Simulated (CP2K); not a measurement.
System: fluorite-type CaF₂, space group Fm-3m, 3 atoms in the primitive cell. The cell is scaled uniformly. Method: PBEsol, POTENTIAL_UZH Ca GTH-PBE-q10, F GTH-PBE-q7; TZVP-MOLOPT-PBE-GTH basis, no spin polarisation, no spin-orbit coupling, 8×8×8 k mesh (CP2K 2026.2).

At 13.58 Å³/atom the lowest conduction levels at the points plotted lie 7.02 eV (Γ), 8.10 eV (X), 8.41 eV (K) and 8.52 eV (W) above the valence top at X.

Question: How does each level move from 12.76 Å³/atom to 14.39 Å³/atom?

Answer: Γ falls by 0.69 eV, X falls by 0.31 eV, K falls by 0.35 eV and W falls by 0.39 eV. Straight lines against ln V have slopes of −5.8 eV at Γ, −2.5 eV at X, −2.9 eV at K and −3.2 eV at W. The lowest is the one at Γ, over the whole range, so among these points the gap stays indirect.

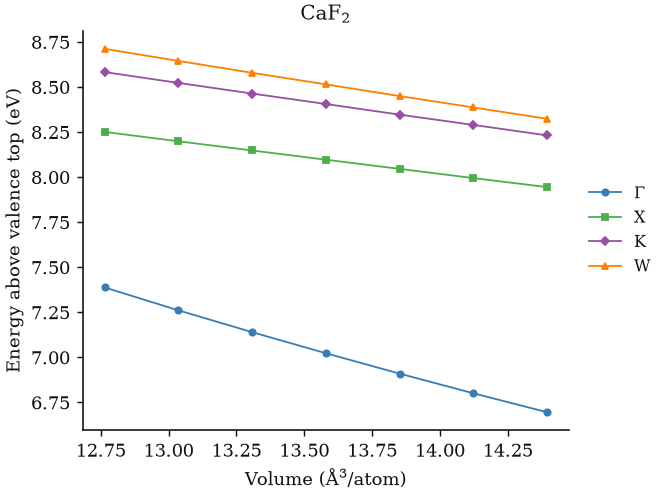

Lowest conduction level at each named k point, counted from the valence-band top at X.

```
       volume  Γ (eV)  X (eV)  K (eV)  W (eV)
12.76 Å³/atom    7.39    8.25    8.58    8.71
13.04 Å³/atom    7.26    8.20    8.52    8.64
13.31 Å³/atom    7.14    8.15    8.46    8.58
13.58 Å³/atom    7.02    8.10    8.41    8.52
13.85 Å³/atom    6.91    8.05    8.35    8.45
14.12 Å³/atom    6.80    7.99    8.29    8.39
14.39 Å³/atom    6.70    7.95    8.23    8.32
```

The potentials were made for another functional. The basis of atomic orbitals isn't converged, which shifts gaps and empty levels. LDA, GGA and most meta-GGA functionals understate gaps.

Run times: 7 timed runs behind this (PBEsol single point; inputs of 3 atoms) took 64 to 88 s of wall time each (median 72 s), on one thread of Intel Xeon Platinum 8259CL (Skylake/Cascade Lake). Launch command of the longest: `OMP_NUM_THREADS=1 cp2k.psmp -i caf2_scf.inp -o caf2_scf.out`. The hosts were shared with other jobs.
